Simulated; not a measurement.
**Single-point calculation, with input and output: CsCl**

System: CsCl (Pm-3m, 2 atoms in the cell).
Method: DFT, r2SCAN, PAW with the program's default frozen-core files, scalar-relativistic; levels at fixed fractional wave vectors of a strained or displaced cell, no spin polarisation.

The structure derives from an entry of the Crystallography Open Database. It belongs to a series of runs on one base structure; here: under -2 GPa.

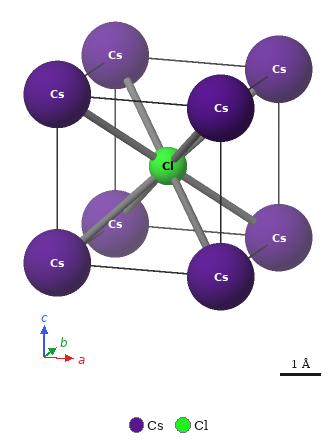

The input geometry (ball-and-stick view of the cell of the calculation, seen slightly off an axis). Near neighbours in the crystal (not all of them lie inside the picture): Cs has 8 Cl at 3.80 Å; Cl has 8 Cs at 3.80 Å.

Input:
```yaml
crystal:
  lattice:
    - [4.38602970026, 0.0, 0.0]
    - [0.0, 4.38602970026, 0.0]
    - [0.0, 0.0, 4.38602970026]
  atoms:
    - { symbol: Cs, position: [0.0, 0.0, 0.0] }
    - { symbol: Cl, position: [0.5, 0.5, 0.5] }
kpoints:
  mp_grid: { grid: [6, 6, 6] }
scf:
  occupations: { method: fixed }
  convergence: { dr2_threshold: 1.0e-10 }
hamiltonian:
  xc: r2scan
  pseudopotentials: { kind: paw }
output:
  forces: true
  stress: true
  eigenstates:
    kpoints:
      - [0.0, 0.0, 0.0]
      - [0.0, 0.5, 0.5]
      - [0.5, 0.0, 0.5]
      - [0.5, 0.5, 0.0]
      - [-0.5, -0.5, -0.5]
      - [0.0, -0.5, 0.0]
      - [0.0, 0.0, -0.5]
      - [-0.5, 0.0, 0.0]
  eigenvalues: true
```

Hardware: 1 thread of Arm Neoverse V2, 24 GiB of memory available, shared host.

Command:
```bash
dft run input.yaml --threads 1 --pin off --max-ram 3072MiB --backend cpu --events-out ev --progress --plain --runs-dir out
```

What the program printed:
```
Engine: dft, aarch64-unknown-linux-gnu
Pseudopotentials: kind: paw
Pseudopotential: Cs, paw, valence charge 9, recommended cutoff 500 eV (meta_gga), Cs.paw
Pseudopotential: Cl, paw, valence charge 7, recommended cutoff 500 eV (meta_gga), Cl.paw
Functional definition: r2SCAN
  parameter k0 = 0.174
  parameter k1 = 0.065
  parameter a1 = 4.9479
  exchange = r2scan_x(k0 = k0, k1 = k1, a1 = a1)
  correlation = r2scan_c
Crystal: 2 atoms, lattice volume = 84.375 Å³
Basis set: ecut = 500 eV, 2103 PW (Γ), exchange–correlation on 128×128×128 points (64 copies of the dense FFT grid, shifted against one another)
Bands: 12, of which v1, the nominal top of the filled ones, is band 8 counted from 1 (7 counted from 0)
Symmetry: 48 space group operations
Space group: Pm-3m (ITA 221), of the structure as read, at distance tolerance 4.4e-5 Å
k-points: 20 of 216
Non-local potential: Cs, projectors of the file, l = 0: 3, l = 1: 2, l = 2: 2, l = 3: 2
Non-local potential: Cl, projectors of the file, l = 0: 2, l = 1: 2, l = 2: 2
PAW form: soft (Blöchl's): semilocal exchange-correlation on the pseudo side does not see the compensation charge
PAW frozen core: Cs, regenerated for the run's functional (the file was generated under x = pbe(κ = 0.804, μ = 0.2195149727645171), c = pbe(β = 0.06672455060314922))
PAW frozen core: Cl, regenerated for the run's functional (the file was generated under x = pbe(κ = 0.804, μ = 0.2195149727645171), c = pbe(β = 0.06672455060314922))
PAW one-centre angular grid: Cs, 302 points (default); XC on 160 Gauss nodes
PAW one-centre angular grid: Cl, 302 points (default); XC on 160 Gauss nodes
Initial density: superposition of atomic densities (neutral atoms: chi_scale 0, normalization atom), corrected by the library's trained network
Initial wavefunctions: pseudopotential atomic-orbital guess
Functional: x = r2scan, c = r2scan; τ floored in thin density (d = 2e-4 eV/Å³)
SCF iter   1: F=—  HF=-6773.820226 eV  |F-HF|=—  |Δ(HF+E_count)|=         —  Δρ=3.51e-3  dr2=9.37e-3  dr2_τ=9.02e-4  ethr=1.77e-3  ⟨swp⟩=6.7  Hψ=1422  notcnv=0  defer=30
preconditioner: auto → Resta (q_TF=auto, 2.068 Å⁻¹)  ε∞=2.5  [insulator: Δε(μ)=5.302 eV  Ē_g=12.537 eV  n_scr=18 (ndim 8)  ℏωp=15.1 eV  f_vac=0.000  ε∞_Penn≈2.5]
SCF iter   2: F=—  HF=-6773.838356 eV  |F-HF|=—  |Δ(HF+E_count)|=   1.81e-2  Δρ=1.65e-3  dr2=2.09e-3  dr2_τ=9.21e-5  ethr=5.86e-5  ⟨swp⟩=3.0  Hψ=640  notcnv=0  defer=34
SCF iter   3: F=—  HF=-6773.837685 eV  |F-HF|=—  |Δ(HF+E_count)|=   6.71e-4  Δρ=3.23e-4  dr2=6.59e-5  dr2_τ=2.09e-5  ethr=1.31e-5  ⟨swp⟩=3.0  Hψ=488  notcnv=0  defer=35
SCF iter   4: F=—  HF=-6773.837713 eV  |F-HF|=—  |Δ(HF+E_count)|=   2.77e-5  Δρ=9.29e-5  dr2=7.18e-6  dr2_τ=5.22e-7  ethr=4.12e-7  ⟨swp⟩=2.4  Hψ=444  notcnv=0  defer=35
SCF iter   5: F=—  HF=-6773.837715 eV  |F-HF|=—  |Δ(HF+E_count)|=   2.13e-6  Δρ=1.25e-5  dr2=1.56e-7  dr2_τ=5.97e-9  ethr=4.49e-8  ⟨swp⟩=2.0  Hψ=360  notcnv=0  defer=22
SCF iter   6: F=—  HF=-6773.837714 eV  |F-HF|=—  |Δ(HF+E_count)|=   6.50e-7  Δρ=1.27e-6  dr2=1.38e-9  dr2_τ=1.60e-10  ethr=9.73e-10  ⟨swp⟩=2.0  Hψ=399  notcnv=0  defer=6
SCF iter   7: F=-6773.837714 eV  HF=-6773.837714 eV  |F-HF|=8.19e-12  |Δ(HF+E_count)|=   6.21e-9  Δρ=2.49e-7  dr2=9.80e-11  dr2_τ=4.03e-12  ethr=1.00e-12  ⟨swp⟩=7.7  Hψ=1488  notcnv=0
SCF 1 converged in 7 iterations: F = -6773.837714 eV  dr2 = 9.80e-11
  greatest PAW one-centre occupation: 0.926 electrons in one spin orbital (limit 2), on the Cl atom at site 1 (counted from 0), in its partial waves of l = 0
```

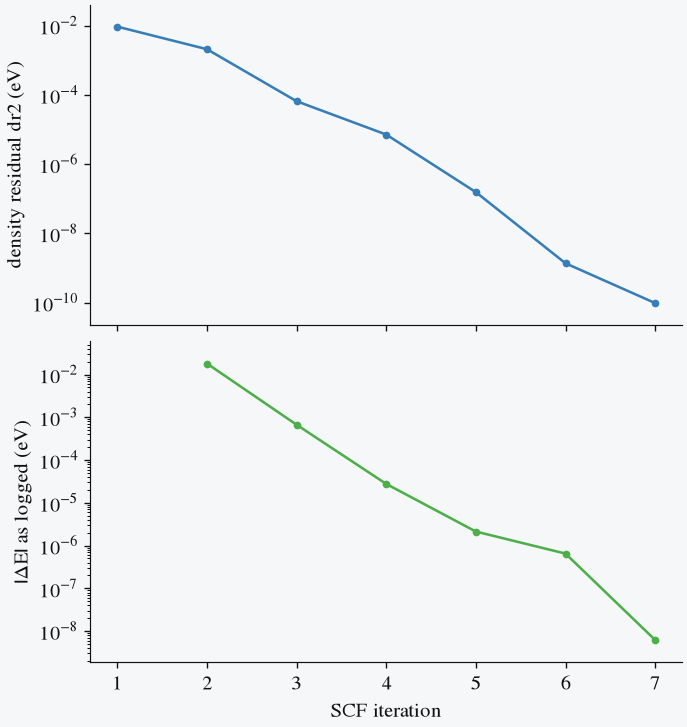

Convergence of the self-consistent field: density residual dr2 and size of the energy change against the SCF iteration. The residual falls at every step.

```
NSCF: frozen V_eff on 8 k-points
SCF converged after 7 iterations
Free energy (F): -6773.837714 eV
Harris-Foulkes:  -6773.837714 eV  (|F-HF|=8.19e-12)
Internal energy: -6773.837714 eV  (E = F + TS)
E sigma→0 (E₀):  -6773.837714 eV
Fermi energy:    1.242489 eV
--- Per-component energies (eV) ---
  E_band       = -86.992243
  E_kinetic    = 302.282122
  E_local      = -498.010231  (includes V_loc(G=0)·N_el)
  E_nonlocal   = 57.331385
  E_hartree    = 162.792909
  E_xc         = -267.064394
  E_vxc        = -273.347435  (∫ρ·V_xc dr)
  E_paw        = -5759.737700  (= ΣΔE_a)
  E_vpaw       = -15.011519  (= ΣTr[D̂ρ^β])
  E_aug_tail   = 0.000037  (compensation charges beyond the density's cutoff)
  E_vtau       = 14.177458  (kinetic-family band-sum trace: ∫τ·v_τ [+ j·A + Jᵃ·Aᵃ] dr)
  E_ewald      = -771.345315
  E_core_change = -0.086528  (= ΣΔE_core)
  E_smearing   = -0.000000  (= −TS)
  E_closure    = -0.000000  (closes the sum)
  Σ components = -6773.837714   (vs F -6773.837714, Δ=0.00e0)
--- Forces (eV/Å), atoms counted from 1 ---
  atom   1  Cs    -0.00000000     0.00000000    -0.00000000
  atom   2  Cl     0.00000000    -0.00000000    -0.00000000
  max |Σ_I F_I| component: 9.99e-30 eV/Å
--- Stress (GPa, compression-positive) ---
       -2.014746       0.000000       0.000000
        0.000000      -2.014746       0.000000
        0.000000       0.000000      -2.014746
  P = ⅓ Tr σ = -2.0147 GPa (-20.147 kbar)
--- Band table (eV; the first three rows and the last of 20) ---
  k-point 0: bands = ["-18.9604", "-11.2756", "-5.1907", "-5.1907", "-5.1907", "1.2348", "1.2348", "1.2348", "6.4778", "7.2160", "7.2160", "11.2955"]
  k-point 1: bands = ["-18.9507", "-11.2762", "-5.2882", "-5.1734", "-5.1734", "0.9981", "1.2091", "1.2091", "6.9884", "7.3704", "7.7110", "11.0709"]
  k-point 2: bands = ["-18.9310", "-11.2781", "-5.4711", "-5.1382", "-5.1382", "0.5922", "1.1560", "1.1560", "7.7634", "8.0457", "8.9223", "10.7730"]
  k-point 19: bands = ["-18.8520", "-11.1669", "-5.5322", "-5.5322", "-5.5322", "0.5187", "0.5187", "0.5187", "9.6345", "9.6345", "9.6345", "11.4081"]
```

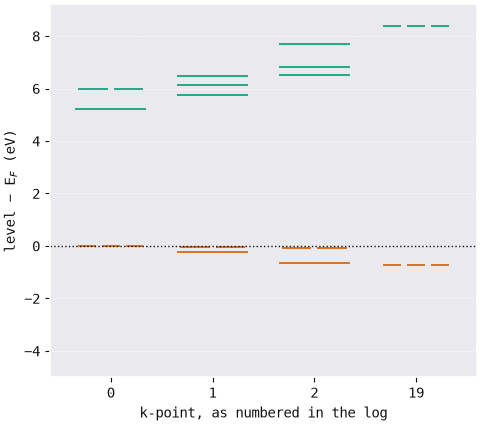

Kohn–Sham levels near the Fermi level (dotted) at the few k-points that the log prints; levels within 0.02 eV of each other stand side by side. Among these points the highest filled and lowest empty levels are 5.24 eV apart, which is the gap on the mesh.

Results in brief:

- outcome: converged
- space group (tolerance 0.01 Å): Pm-3m (221)
- electrons treated: 16
- free energy: −6773.8377 eV
- Fermi energy: 1.242 eV
- gap on the k-point mesh: 5.24 eV
- pressure: −2.01 GPa
- largest force (length of the vector): under 0.001 eV/Å
- wall time: 4.7 s
- peak memory: 0.46 GiB
